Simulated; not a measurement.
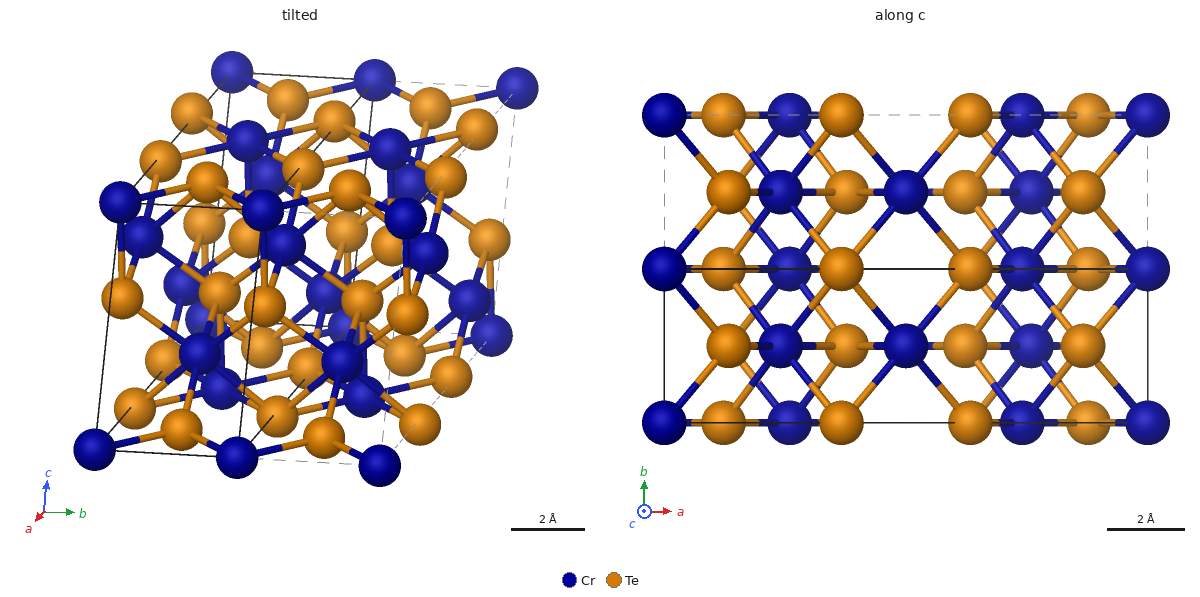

The crystal in a ball-and-stick representation, seen slightly off an axis and along the c axis. The drawing covers 1×2×1 cells, and the solid lines enclose one conventional unit cell.

Describe the arrangement of the atoms.

The compound is Cr3Te4. Its lattice is base-centred monoclinic, its space group C2/m (No. 12). Counting shared atoms by their share gives 6 Cr, 8 Te, or 14 atoms. Cr is coordinated by six Te in a distorted octahedral arrangement at about 2.7 to 2.9 Å. Te takes two kinds of site: 4i with five Cr at about 2.8 Å; 4i with four Cr at about 2.7 to 2.8 Å. The bonds build a three-dimensional framework.

The structure comes from a structure listed in the Materials Project. Earlier steps of the study may have refined or changed the cell and positions. It was the input of a calculation with the program.

Timing: the PBE+D3(BJ) single point behind this (7 atoms in its input) took 20 s of wall time on 4 threads of Arm Neoverse V1, with a peak memory of 0.92 GiB. The host was shared, and the program was a development build.
